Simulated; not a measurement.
Start from this file.

```xyz
8
Lattice="6.1876 0.0000 0.0000 0.0000 6.1876 0.0000 0.0000 0.0000 6.1876" Properties=species:S:1:pos:R:3 pbc="T T T"
In    0.0000    0.0000    0.0000
As    1.5469    1.5469    1.5469
In    0.0000    3.0938    3.0938
As    1.5469    4.6407    4.6407
In    3.0938    0.0000    3.0938
As    4.6407    1.5469    4.6407
In    3.0938    3.0938    0.0000
As    4.6407    4.6407    1.5469
```

Question: Interpret the file: composition, symmetry and coordination.

Answer: The solid is InAs. It is face-centred cubic, space group F-43m (No. 216). Among the common structure types it is zinc blende (sphalerite type). Atoms per cell: 8 (4 In, 4 As). The polyhedra are InAs4 tetrahedra; they share corners. Each In atom has four As in a tetrahedral arrangement at 2.68 Å around it. Each As atom has four In in a tetrahedral arrangement at 2.68 Å around it. The bonds build a three-dimensional framework.

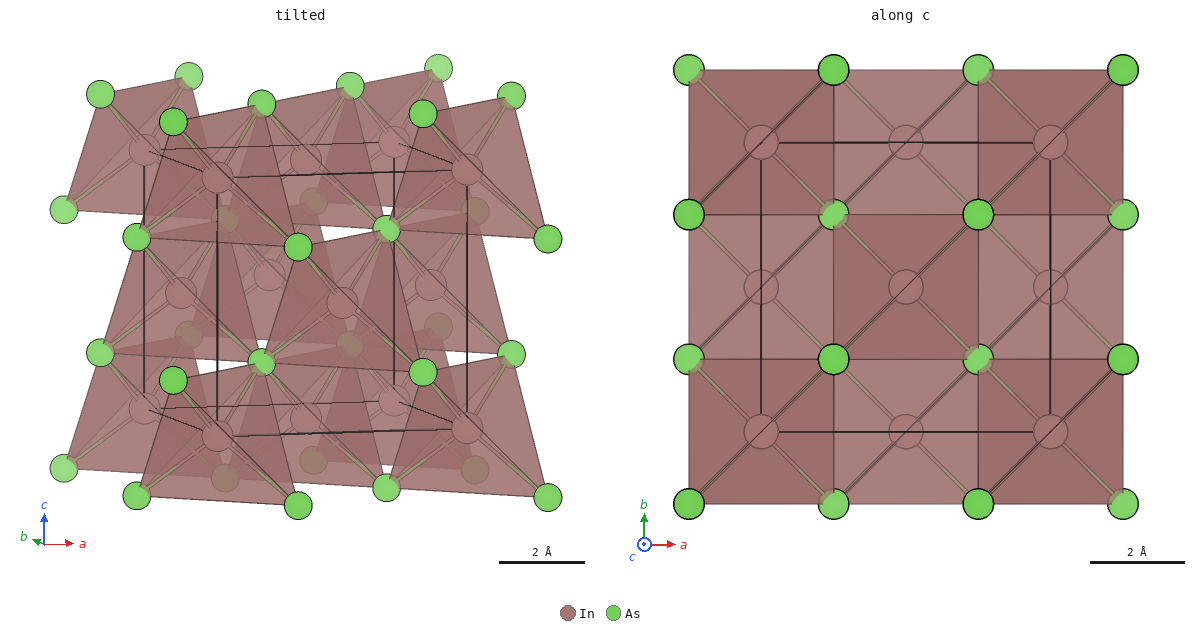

An orthographic polyhedral view of the structure, slightly off an axis and along the c axis. The frame is the conventional unit cell; atoms at its boundary are shown with their periodic copies. Some atoms of the next cells are drawn as well.

Origin of the cell: a structure as deposited in the Crystallography Open Database. Earlier steps of the study may have refined or changed the cell and positions. It was run through an electronic-structure code as a DFT input.

Cost: the PBE phonon run behind this took 18 s (wall time) on one thread of AMD EPYC 9R45 (Zen 5), with a peak memory of 0.85 GiB. The command was `dft run input.yaml --threads 1 --pin off --max-ram 3072MiB --backend cpu --events-out ev --progress --plain --runs-dir out`. The host was shared, and the program was a development build.
